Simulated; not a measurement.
Consider PbI2.

Input

```
crystal:
  lattice:
    - [4.55499999998, 0.0, 0.0]
    - [-2.27749999999, 3.94474571422, 0.0]
    - [0.0, 0.0, 6.977]
  atoms:
    - { symbol: Pb, position: [0.0, 0.0, 0.0] }
    - { symbol: I, position: [0.333333333333, 0.666666666667, 0.265] }
    - { symbol: I, position: [0.666666666667, 0.333333333333, 0.735] }
kpoints:
  mp_grid: { grid: [8, 8, 6] }
scf:
  occupations: { method: fermi_dirac, width: 0.05 }
hamiltonian:
  xc: pbesol
  pseudopotentials: { kind: paw }
relax:
  f_tol: 0.002
  max_steps: 80
  cell: {}
output:
  forces: true
  stress: true
  write_density: true
  write_potential: true
  elf: true
  volumetric_format: npy
```

Launched as:

```sh
dft run input.yaml --threads 1 --pin off --max-ram 3072MiB --backend cpu --events-out ev --progress --plain --runs-dir out
```

Below, planes, directions and counts refer to the conventional cell (a = 4.55 Å, b = 4.55 Å, c = 7.06 Å, α = 90.00°, β = 90.00°, γ = 120.00°).

The fields are those of the run's last geometry, not of the input's.

Space group P-3m1.

These are results of an electronic-structure code, DFT, PBEsol, PAW with the program's default frozen-core files, scalar-relativistic; relaxation of cell and atoms, not measurements.

Predict the valence pseudo-density and electron localisation function between the atoms.

Answer. Pb–I (3.22 Å): ρ at the midpoint is about 0.21 e/Å³; the ELF is about 0.35 at the midpoint and 0.25 at its lowest between the atoms.

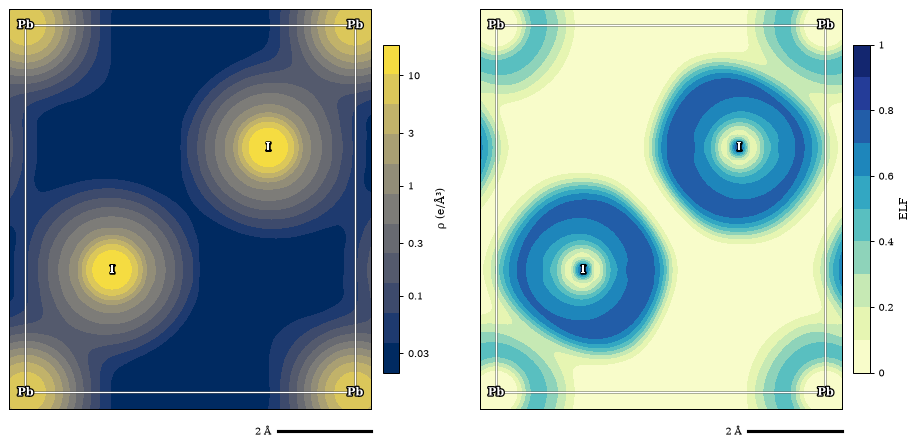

Computed valence pseudo-density and electron localisation function on the (110) plane of the conventional cell, in this order. 

The density is the valence pseudo-density of a PAW calculation; it isn't the true density close to the nuclei.

Time and hardware: a run of the PBEsol relaxation behind this (3 atoms in its input) needed 49 s on one thread of Arm Neoverse V1, with a peak memory of 0.47 GiB. The host was shared, and the program was a development build.
